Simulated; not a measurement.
A periodic structure is given below.

```
CELL_PARAMETERS angstrom
4.20720 0.00000 0.00000
0.00000 4.20720 0.00000
0.00000 0.00000 4.20720
ATOMIC_POSITIONS crystal
Mo 0.00000 0.00000 0.00000
Mo 0.00000 0.50000 0.50000
Mo 0.50000 0.00000 0.50000
Mo 0.50000 0.50000 0.00000
```

> Say what kind of structure these coordinates give.

The element is molybdenum. Space group Fm-3m (No. 225), lattice face-centred cubic. It belongs to the family called face-centred cubic (Cu type). The cell holds four atoms. The neighbours of Mo are twelve Mo in a cuboctahedral arrangement at 2.97 Å. The bonds build a three-dimensional framework.

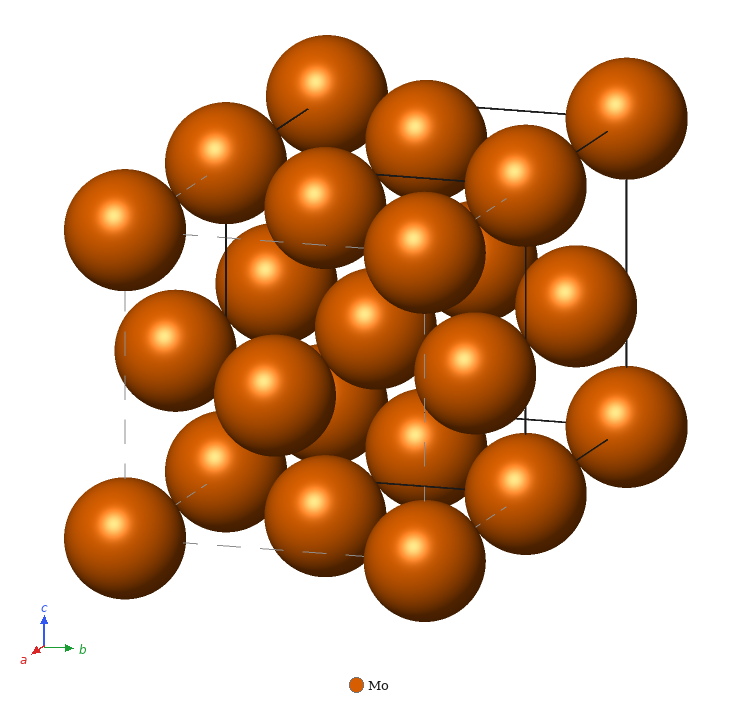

The crystal in a spheres-only representation, seen slightly off an axis. The solid frame is a single conventional unit cell within a 2×1×1 block. Colours: molybdenum orange.

The cell started as a structure as deposited in the Crystallography Open Database. The cell was then strained or its atoms displaced on purpose. It went into a calculation with the program.

At this level of theory the cell isn't at rest (stretched, at -29 GPa), so its distances can differ from those at equilibrium, the more so the softer the solid.

Time and hardware: the r2SCAN single point behind this needed 9.5 s of wall time on one thread (processor not recorded). The command was `dft run input.yaml --threads 1 --pin off --max-ram 1331MiB --backend cpu --events-out ev --progress --plain --runs-dir out`. The program was a development build.
